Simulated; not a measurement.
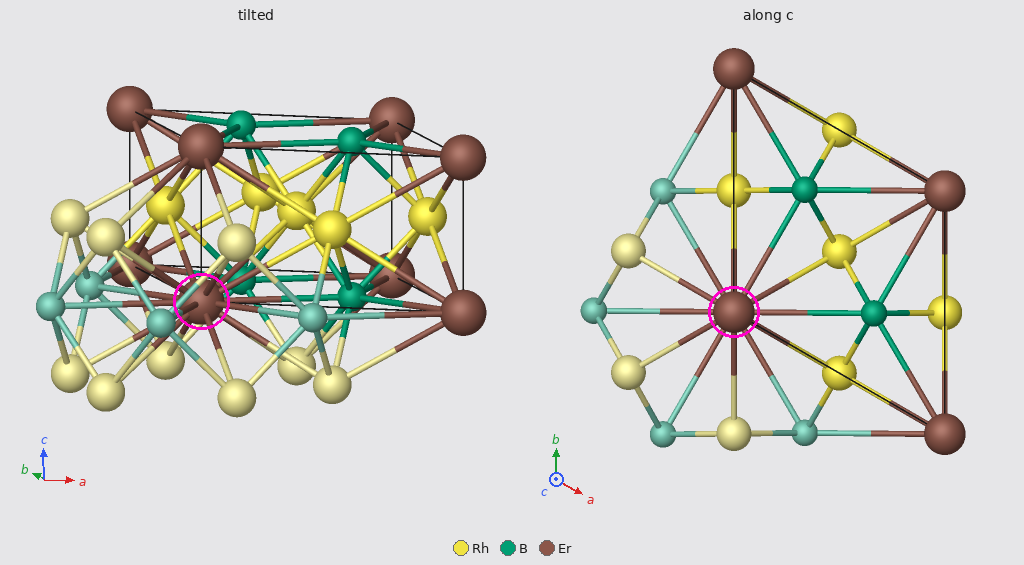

The figure gives a ball-and-stick picture of the atoms, viewed slightly off an axis and along the c axis. The unit cell is drawn as a box. The neighbours of the ringed atom that lie outside the box are added in fainter colours.

The cell is given by a = 5.423 Å, b = 5.410 Å, c = 3.135 Å, α = 89.82°, β = 90.35°, γ = 120.08°.

Bonds shown: B–Er up to 3.55 Å, B–Rh up to 2.79 Å, Er–Rh up to 3.58 Å (cut-off distances).

> What composition does the cell have?

ErB2Rh3. The cell holds 1 Er, 2 B, 3 Rh, counting shared atoms by their share.

> What is the topology of the bonding, in broad terms?

The bonds build a three-dimensional framework.

> Which ideal structure underlies this cell?

Strictly the space group is C2/m (No. 12, within 0.01 Å). It is a distorted form of a primitive hexagonal structure, space group P6/mmm (No. 191) within 0.25 Å: CeCo₃B₂ type.

The model is a structure as deposited in the Crystallography Open Database, scaled to 103.7 % of the listed volume; its atoms and cell weren't optimised. A calculation with the program used it as input.

The run behind this (6 atoms in its input) took 50 s of wall time on one thread (processor not recorded). The program was a development build.
